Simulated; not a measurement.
# Run report: Ti5Al15B, nudged elastic band (part 2 of 2)

The same run, continued: Ti5Al15B (defect cell, 21 atoms in the cell); DFT PBE, scalar-relativistic, plane waves, PAW, no spin polarisation; cutoff 420 eV, 4×4×4 k-mesh, Gaussian smearing of 0.1 eV. The structure derives from a Materials Project entry. It belongs to a series of runs on one base structure; here: climbing-image band for the jump of B by 2.72 A.

Geometry of the input (Å; fractional positions):
```
-5.7680  -1.9227  4.3114
-1.9227  5.7680  -4.3114
1.9227  -5.7680  -4.3114
Ti 0.3761  0.5857  0.7904
Ti 0.0239  0.0143  0.0096
Ti 0.2000  0.8000  0.4000
Ti 0.8062  0.2059  0.6003
Ti 0.5937  0.3941  0.1997
Al 0.8040  0.6922  0.1118
Al 0.4058  0.0993  0.3066
Al 0.5961  0.9078  0.6883
Al 0.2000  0.3000  0.9000
Al 0.9941  0.5007  0.4934
Al 0.7000  0.0535  0.1535
Al 0.2967  0.4492  0.3493
Al 0.4976  0.2459  0.7497
Al 0.1033  0.6526  0.9526
Al 0.9024  0.8521  0.5482
Al 0.4976  0.7480  0.2518
Al 0.1033  0.1508  0.4507
Al 0.2966  0.9473  0.8474
Al 0.9024  0.3542  0.0503
Al 0.7000  0.5465  0.6464
B  0.7000  0.7999  0.9000
```

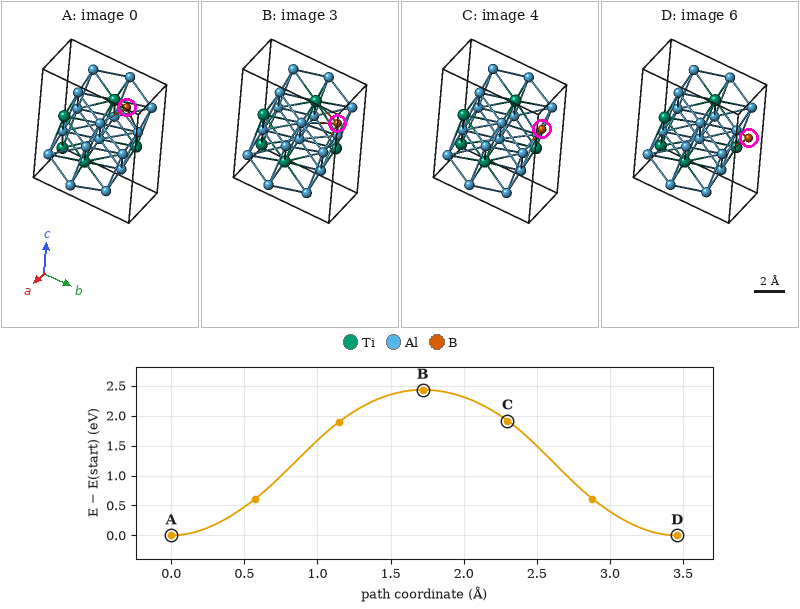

**Figure 1.** Images of the last band (counted from 0; ball-and-stick, simulation cell, seen slightly off an axis), with the moving atom and its periodic copies ringed, above the energy along the path; the line is a cubic interpolation that uses the forces. The highest image is number 3, 2.431 eV above the start and 2.431 eV above the end (the climbing image); start and end have the same energy. The path is 3.46 Å long, and B21 moves most (2.72 Å). The band converged in 7 iterations.

```
SCF converged after 6 iterations
Free energy (F): -20721.278758 eV
Harris-Foulkes:  -20721.278758 eV  (|F-HF|=3.27e-10)
Internal energy: -20721.239754 eV  (E = F + TS)
E sigma→0 (E₀):  -20721.259256 eV
Entropy (-TS):   -0.039004 eV (-1.857 meV/atom)
Fermi energy:    9.882552 eV
--- Per-component energies (eV) ---
  E_band       = -730.006260
  E_kinetic    = 1775.893973
  E_local      = -6043.459514  (includes V_loc(G=0)·N_el)
  E_nonlocal   = 216.500681
  E_hartree    = 2668.516137
  E_xc         = -1125.188468
  E_vxc        = -1095.034680  (∫ρ·V_xc dr)
  E_paw        = -12334.154307  (= ΣΔE_a)
  E_vpaw       = -920.940818  (= ΣTr[D̂ρ^β])
  E_aug_tail   = 0.000584  (compensation charges beyond the density's cutoff)
  E_ewald      = -5879.348842
  E_smearing   = -0.039004  (= −TS)
  E_closure    = -0.000000  (closes the sum)
  Σ components = -20721.278758   (vs F -20721.278758, Δ=0.00e0)
--- Forces (eV/Å), atoms counted from 1 ---
  atom   1  Ti    -0.00416292    -0.00251005     0.00027823
  atom   2  Ti     0.00150867    -0.00343390     0.00014084
  atom   3  Ti     0.01997971    -0.00449462     0.00008946
  atom   4  Ti    -0.00847985     0.00245986     0.00003582
  atom   5  Ti     0.00608543     0.00176784    -0.00052238
  atom   6  Al     0.00375338     0.01218385     0.00000075
  atom   7  Al     0.00813966     0.00392495    -0.00002086
  atom   8  Al    -0.02322568     0.00203047     0.00006372
  atom   9  Al     0.00442498     0.00066323    -0.00000289
  atom  10  Al     0.00031103     0.00035347     0.00000984
  atom  11  Al     0.00032556    -0.00168909    -0.00447874
  atom  12  Al     0.00131851     0.00249129    -0.00009900
  atom  13  Al    -0.00063703    -0.00050204    -0.00159556
  atom  14  Al     0.00143095    -0.00144811     0.00160907
  atom  15  Al     0.00094671    -0.00196400    -0.00404283
  atom  16  Al    -0.00066252    -0.00048523     0.00159149
  atom  17  Al     0.00142279    -0.00145244    -0.00158439
  atom  18  Al     0.00134089     0.00255970     0.00015160
  atom  19  Al     0.00106638    -0.00203691     0.00413937
  atom  20  Al     0.00038416    -0.00183071     0.00455558
  atom  21  B     -0.01526538    -0.00658453    -0.00031930
  max |Σ_I F_I| component: 5.46e-6 eV/Å
--- Band table (eV; the first three rows and the last of 32) ---
  k-point 0: bands = ["-46.7152", "-46.6764", "-46.6261", "-46.4926", "-46.3576", "-23.1088", "-23.0785", "-23.0447", "-23.0042", "-22.9688", "-22.9352", "-22.9181", "-22.8873", "-22.8848", "-22.8705", "-22.8359", "-22.7872", "-22.7744", "-22.7005", "-22.6440", "-0.3030", "1.2886", "1.8538", "1.9164", "2.8034", "3.4235", "3.6328", "3.7002", "3.8518", "4.1920", "4.9905", "5.1035", "5.3847", "5.8685", "6.0726", "6.2505", "6.7908", "7.0721", "7.2447", "7.7181", "7.8249", "8.1271", "8.2069", "8.3419", "8.4112", "8.5186", "8.6832", "8.8365", "8.9612", "9.1266", "9.2156", "9.3297", "9.4424", "9.9311", "10.1476", "10.3491", "10.5237", "10.7601", "10.9791", "11.0259", "11.1892", "11.2955", "11.3579", "11.3997", "11.5896", "11.6885", "11.9221", "12.0649", "12.1916", "12.4121", "12.4823", "12.6490", "12.8519", "12.9809", "13.1588"]
  k-point 1: bands = ["-46.7152", "-46.6764", "-46.6261", "-46.4926", "-46.3576", "-23.1088", "-23.0784", "-23.0448", "-23.0041", "-22.9688", "-22.9352", "-22.9181", "-22.8873", "-22.8847", "-22.8705", "-22.8359", "-22.7872", "-22.7744", "-22.7005", "-22.6440", "0.1374", "0.7460", "1.3540", "1.7064", "2.9283", "3.4568", "3.9116", "4.1018", "4.4597", "4.4988", "4.8053", "5.1210", "5.5773", "5.6696", "6.1020", "6.3072", "6.7330", "6.9329", "7.2031", "7.3371", "7.5580", "7.7368", "7.8811", "8.2409", "8.5353", "8.5896", "8.7178", "8.7811", "8.8965", "9.2538", "9.4001", "9.4688", "9.5524", "9.7386", "10.0495", "10.1988", "10.5389", "10.6549", "10.8212", "11.0642", "11.1325", "11.1760", "11.3510", "11.4523", "11.7782", "11.8717", "12.0395", "12.1685", "12.3456", "12.4017", "12.4797", "12.6641", "12.7745", "12.9295", "13.0597"]
  k-point 2: bands = ["-46.7152", "-46.6764", "-46.6261", "-46.4926", "-46.3576", "-23.1088", "-23.0785", "-23.0447", "-23.0042", "-22.9688", "-22.9352", "-22.9181", "-22.8874", "-22.8847", "-22.8705", "-22.8359", "-22.7872", "-22.7744", "-22.7005", "-22.6440", "-0.3031", "1.2699", "1.8601", "1.9246", "2.8412", "3.3757", "3.5765", "3.7229", "3.8321", "4.2882", "5.0635", "5.2493", "5.3826", "5.5423", "6.0783", "6.2655", "6.7273", "7.1281", "7.2830", "7.7411", "7.8886", "8.0874", "8.2294", "8.4176", "8.4775", "8.5260", "8.5826", "8.7554", "8.9267", "9.0825", "9.2527", "9.4002", "9.5070", "9.8794", "9.9172", "10.3834", "10.6148", "10.8075", "10.8748", "10.9952", "11.1203", "11.2481", "11.3739", "11.4053", "11.5355", "11.6716", "11.8512", "12.1199", "12.2155", "12.4064", "12.6087", "12.7796", "12.9227", "12.9745", "13.0979"]
  k-point 31: bands = ["-46.7152", "-46.6764", "-46.6261", "-46.4926", "-46.3576", "-23.1088", "-23.0785", "-23.0447", "-23.0042", "-22.9688", "-22.9352", "-22.9181", "-22.8873", "-22.8848", "-22.8705", "-22.8359", "-22.7872", "-22.7744", "-22.7005", "-22.6440", "-0.3030", "1.2884", "1.8538", "1.9166", "2.8032", "3.4235", "3.6330", "3.7002", "3.8518", "4.1920", "4.9905", "5.1034", "5.3845", "5.8685", "6.0726", "6.2505", "6.7905", "7.0721", "7.2447", "7.7183", "7.8251", "8.1272", "8.2069", "8.3420", "8.4112", "8.5186", "8.6833", "8.8364", "8.9613", "9.1266", "9.2157", "9.3298", "9.4425", "9.9312", "10.1475", "10.3490", "10.5237", "10.7601", "10.9789", "11.0259", "11.1891", "11.2956", "11.3579", "11.3996", "11.5896", "11.6886", "11.9222", "12.0650", "12.1917", "12.4122", "12.4823", "12.6492", "12.8518", "12.9809", "13.1587"]
this run last wrote the band of iteration 7 to [file]
--- NEB band (7 images, 7 band iterations, 244 SCF iterations) ---
  forward barrier  = 2.431394 eV
  backward barrier = 2.431394 eV
  lagrangian_above_aufbau_ev (what the smearing adds, to first order; not taken off the barriers): saddle image -0.022684 eV, end points -0.017756 and -0.017756 eV
  climbing image's point = of an order that was not read
  energies are F+E_penalty+E_count in eV, relative to image 0
  image     s (Å)  Δ vs image 0  max|band force component| (eV/Å)
      0    0.0000      0.000000                                 —
      1    0.5732      0.607914                          7.766e-3
      2    1.1465      1.894107                          2.174e-2
  *   3    1.7199      2.431394                          2.389e-2
      4    2.2996      1.918361                          1.443e-2
      5    2.8794      0.614824                          7.336e-3
      6    3.4594      0.000000                                 —
  climbing-image geometry (image 3):
  cell:  # Å, volume = 318.7571 Å³
    - [-5.7680202884, -1.9226734295, 4.311404796]
    - [-1.9226734295, 5.7680202884, -4.311404796]
    - [1.9226734295, -5.7680202884, -4.311404796]
  atoms:
    - { symbol: Ti, position: [0.40569156427260766, 0.6082493493775686, 0.7974459148698667] }
    - { symbol: Ti, position: [0.06770020240486217, 0.01434781506518058, 0.05336205072762101] }
    - { symbol: Ti, position: [0.15180655723523087, 0.7863081222211868, 0.3654994432059274] }
    - { symbol: Ti, position: [0.8135939829626073, 0.20022172054481738, 0.6133730531154041] }
    - { symbol: Ti, position: [0.6085321889766432, 0.40103921065079234, 0.20748122174715053] }
    - { symbol: Al, position: [0.7864447779664423, 0.6960845238423817, 0.0903665089502984] }
    - { symbol: Al, position: [0.43548206127029915, 0.10681782997465473, 0.3286630395111701] }
    - { symbol: Al, position: [0.5012106145107886, 0.8807159212726265, 0.6205501572625349] }
    - { symbol: Al, position: [0.21295219003735247, 0.3041963970868567, 0.9087610604891228] }
    - { symbol: Al, position: [1.0009426526985576, 0.49942472902828267, 0.501518579757007] }
    - { symbol: Al, position: [0.7081933718051118, 0.04811526613643835, 0.14673013653310918] }
    - { symbol: Al, position: [0.3055572325419811, 0.450378234307088, 0.35181114605114977] }
    - { symbol: Al, position: [0.5039584631870677, 0.26409217676270413, 0.7575525787085386] }
    - { symbol: Al, position: [0.10424928444174747, 0.6398601607053072, 0.9467694229268082] }
    - { symbol: Al, position: [0.8968070178782466, 0.8541300488563388, 0.5628418959999136] }
    - { symbol: Al, position: [0.5039530930988381, 0.7464086978280104, 0.23988026169604948] }
    - { symbol: Al, position: [0.1042504698116386, 0.15748616916310143, 0.46439200219183785] }
    - { symbol: Al, position: [0.30555499765136074, 0.9537498769884821, 0.8551980608352227] }
    - { symbol: Al, position: [0.8968085381194515, 0.3339533679626984, 0.04267143259335748] }
    - { symbol: Al, position: [0.7081903851429538, 0.5614564691460142, 0.6600666976511304] }
    - { symbol: B, position: [0.7781093290862124, 0.9429971070294698, 0.835010534876782] }
```

## The last band as extended XYZ (Å, eV, eV/Å)
```
21
Lattice="-5.7680 -1.9227 4.3114 -1.9227 5.7680 -4.3114 1.9227 -5.7680 -4.3114" Properties=species:S:1:pos:R:3:forces:R:3 image=0 energy=-20723.71015
Ti   -1.7758   -1.9041   -4.3114   -0.0009   0.0014  -0.0001
Ti   -0.1468   -0.0185    0.0000    0.0003  -0.0019   0.0005
Ti   -1.9227    1.9225   -4.3114   -0.0002   0.0007  -0.0001
Ti   -3.8920   -3.8249    0.0000   -0.0041   0.0041   0.0001
Ti   -3.7985   -0.0202    0.0000    0.0039  -0.0050  -0.0001
Al   -5.7533    1.8023   -0.0003   -0.0006   0.0034   0.0007
Al   -1.9424   -1.9757   -0.0001    0.0018   0.0019   0.0003
Al   -3.8602    0.1201   -4.3118    0.0015  -0.0015   0.0008
Al    0.0001   -3.8452   -4.3115   -0.0003  -0.0004   0.0002
Al   -5.7481   -1.8695    0.0002   -0.0022  -0.0022  -0.0002
Al   -3.8453   -1.9226    2.1255    0.0002  -0.0001  -0.0045
Al   -1.9033    0.0060   -2.1637   -0.0001  -0.0012  -0.0017
Al   -1.9016   -3.8626   -2.1468   -0.0002  -0.0022  -0.0004
Al   -0.0193   -1.9286   -6.4751    0.0003   0.0010  -0.0018
Al   -5.7891    0.0175   -2.1467   -0.0001   0.0020  -0.0009
Al   -3.8242    1.9054   -2.1648   -0.0005  -0.0026   0.0008
Al   -0.0194   -1.9285   -2.1476    0.0002   0.0007   0.0014
Al   -1.9032    0.0059   -6.4590   -0.0005  -0.0006   0.0016
Al   -5.7891    0.0174    2.1466    0.0003   0.0024   0.0010
Al   -3.8455   -1.9226   -2.1251    0.0009  -0.0003   0.0040
B    -3.8453   -1.9228   -4.3110    0.0003   0.0005  -0.0015
21
Lattice="-5.7680 -1.9227 4.3114 -1.9227 5.7680 -4.3114 1.9227 -5.7680 -4.3114" Properties=species:S:1:pos:R:3:forces:R:3 image=2 energy=-20721.81604
Ti   -1.9440   -1.8587   -4.3114    0.0626   0.0943   0.0003
Ti   -0.3255   -0.2851    0.0000   -0.0711   0.2901   0.0001
Ti   -1.7194    2.1153   -4.3114   -0.1526  -0.0222   0.0001
Ti   -3.9154   -3.9036    0.0000   -0.1136   0.2008   0.0000
Ti   -3.8830   -0.0438    0.0000   -0.0532   0.0858  -0.0005
Al   -5.7247    2.0120    0.0000   -0.1311   0.1553   0.0001
Al   -2.0628   -2.0976    0.0000    0.0274   0.1153   0.0000
Al   -3.4900    0.4893   -4.3116   -0.4045  -0.1070   0.0002
Al   -0.0500   -3.8893   -4.3114    0.0024   0.0754   0.0000
Al   -5.7695   -1.9270    0.0000   -0.0497   0.0855   0.0000
Al   -3.8782   -1.9397    2.1742    0.0076   0.0210  -0.1342
Al   -1.9377   -0.0109   -2.1467   -0.0024   0.0797  -0.0199
Al   -1.9490   -3.8306   -2.2213   -0.0221  -0.0010   0.0342
Al   -0.0176   -1.9736   -6.4082   -0.0713   0.0411  -0.0587
Al   -5.7309   -0.0427   -2.2418   -0.0454   0.0543   0.0011
Al   -3.8717    1.9374   -2.0902   -0.0223  -0.0010  -0.0341
Al   -0.0177   -1.9736   -2.2146   -0.0713   0.0411   0.0587
Al   -1.9377   -0.0109   -6.4762   -0.0024   0.0798   0.0200
Al   -5.7310   -0.0427    2.2418   -0.0455   0.0544  -0.0014
Al   -3.8781   -1.9397   -2.1740    0.0077   0.0207   0.1346
B    -4.3324   -1.2924   -4.3111    1.1511  -1.3634  -0.0006
21
Lattice="-5.7680 -1.9227 4.3114 -1.9227 5.7680 -4.3114 1.9227 -5.7680 -4.3114" Properties=species:S:1:pos:R:3:forces:R:3 image=4 energy=-20721.79179
Ti   -1.9391   -1.8922   -4.3114    0.1641  -0.1144   0.0002
Ti   -0.2529   -0.3745    0.0000    0.2411  -0.1064   0.0001
Ti   -1.7242    2.1082   -4.3114   -0.0777  -0.1380   0.0001
Ti   -3.8778   -3.9201    0.0000    0.1136   0.0349   0.0001
Ti   -3.8633   -0.0412    0.0000    0.1040  -0.0104  -0.0004
Al   -5.6973    1.9747    0.0000    0.0636  -0.0643   0.0000
Al   -2.0813   -2.1014    0.0000    0.0686   0.0021  -0.0001
Al   -3.4193    0.4321   -4.3116   -0.0348  -0.3746   0.0002
Al   -0.0213   -3.9009   -4.3114    0.1967  -0.0592   0.0001
Al   -5.7673   -1.9260    0.0000    0.0544  -0.0134   0.0000
Al   -3.8976   -1.9253    2.2181    0.0415  -0.0342   0.0141
Al   -1.9581   -0.0268   -2.1460    0.0291  -0.0711  -0.0171
Al   -1.9482   -3.8060   -2.2233    0.0778  -0.0187   0.0269
Al   -0.0044   -1.9561   -6.3895    0.0699  -0.0028   0.0052
Al   -5.7464   -0.0223   -2.1958    0.0062   0.0228   0.1444
Al   -3.8708    1.9619   -2.0882    0.0778  -0.0186  -0.0269
Al   -0.0044   -1.9561   -2.2334    0.0698  -0.0028  -0.0052
Al   -1.9581   -0.0269   -6.4769    0.0292  -0.0710   0.0172
Al   -5.7464   -0.0224    2.1960    0.0064   0.0226  -0.1440
Al   -3.8977   -1.9252   -2.2182    0.0414  -0.0341  -0.0144
B    -5.1317   -0.5206   -4.3111   -1.3425   1.0516  -0.0007
21
Lattice="-5.7680 -1.9227 4.3114 -1.9227 5.7680 -4.3114 1.9227 -5.7680 -4.3114" Properties=species:S:1:pos:R:3:forces:R:3 image=6 energy=-20723.71015
Ti   -1.9225   -1.9227   -4.3114   -0.0007  -0.0002  -0.0001
Ti    0.0185   -0.1468    0.0000    0.0019   0.0003   0.0005
Ti   -1.9024    1.9695   -4.3114    0.0050   0.0039  -0.0001
Ti   -3.8640   -3.6985    0.0000   -0.0014  -0.0009  -0.0001
Ti   -3.8658   -0.0467    0.0000   -0.0041  -0.0041   0.0001
Al   -5.7150    1.9029   -0.0001   -0.0019   0.0018   0.0003
Al   -1.9228   -1.9226    0.0000    0.0004  -0.0003   0.0002
Al   -3.7250    0.0147   -4.3117   -0.0034  -0.0006   0.0007
Al   -0.1201   -3.8602   -4.3118    0.0015   0.0015   0.0008
Al   -5.8212   -1.9028    0.0002    0.0022  -0.0022  -0.0002
Al   -3.8395   -1.9421    2.1638   -0.0007   0.0002   0.0014
Al   -1.9401   -0.0211   -2.1648   -0.0024   0.0003   0.0010
Al   -1.9054   -3.8242   -2.1648    0.0026  -0.0005   0.0008
Al   -0.0059   -1.9032   -6.4590    0.0006  -0.0005   0.0016
Al   -5.7681   -0.0002   -2.1251    0.0003   0.0009   0.0040
Al   -3.8281    1.9438   -2.1468    0.0022  -0.0002  -0.0004
Al   -0.0060   -1.9033   -2.1637    0.0012  -0.0001  -0.0017
Al   -1.9401   -0.0211   -6.4581   -0.0020  -0.0001  -0.0009
Al   -5.7681    0.0001    2.1255    0.0001   0.0002  -0.0045
Al   -3.8394   -1.9420   -2.1637   -0.0010   0.0003  -0.0018
B    -5.7679    0.0000   -4.3110   -0.0005   0.0003  -0.0015
```

Run time: the PBE path search behind this (21 atoms in its input) needed 11 min of wall time on 4 threads of virtual AMD Turin (Zen 5), with a peak memory of 3.5 GiB. Launch command: `dft run input.yaml --threads 4 --pin off --max-ram 10240MiB --backend cpu --events-out ev --progress --plain --runs-dir out`. The host was shared, so the time is rough. The program was a development build.
